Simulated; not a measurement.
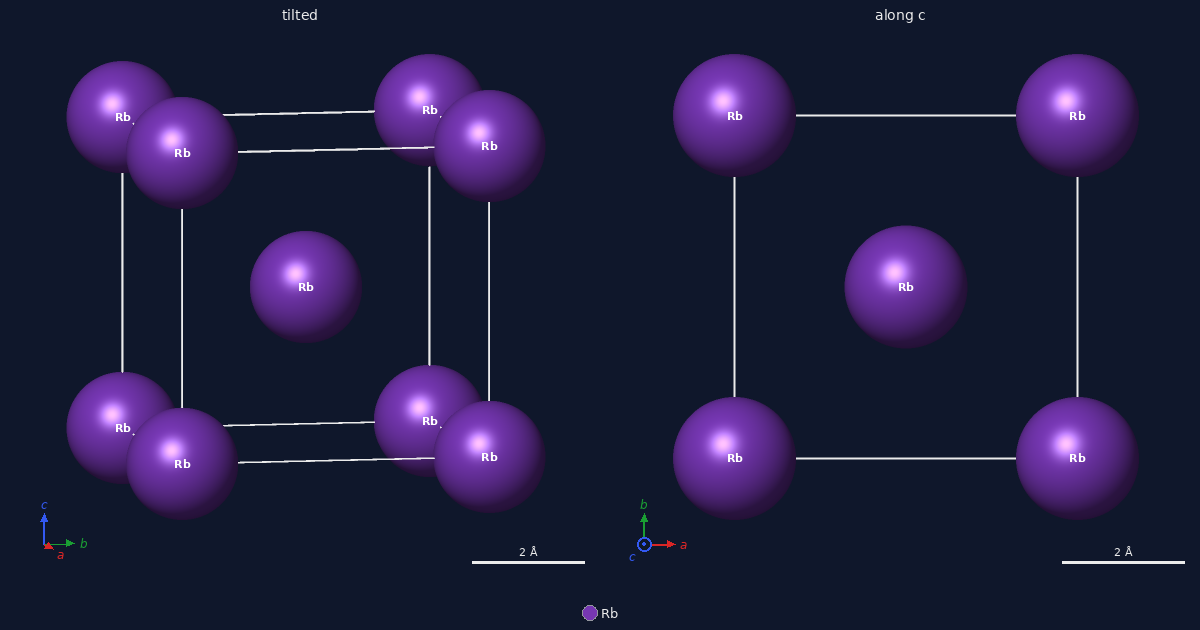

Drawn in the spheres-only manner and seen slightly off an axis and along the c axis. The conventional unit cell is drawn as a box. Cell: a = 5.631 Å, b = 5.631 Å, c = 5.631 Å, α = 90.00°, β = 90.00°, γ = 90.00°.

Notes on the structure:

- The element is rubidium.
- The symmetry is that of Im-3m (No. 229), on a body-centred cubic lattice.
- In terms of structure types, this is body-centred cubic (W type).
- The cell holds two atoms.
- Around each Rb lie eight Rb in a cubic arrangement at about 4.9 Å.

Its origin is a measured structure from the Crystallography Open Database. The cell was then strained or its atoms displaced on purpose. A calculation with the program used it as input.

Time and hardware: the run behind this took 2 s (wall time) on one thread of Arm Neoverse V1, with a peak memory of 0.19 GiB. The host was shared with other jobs. The program was a development build.
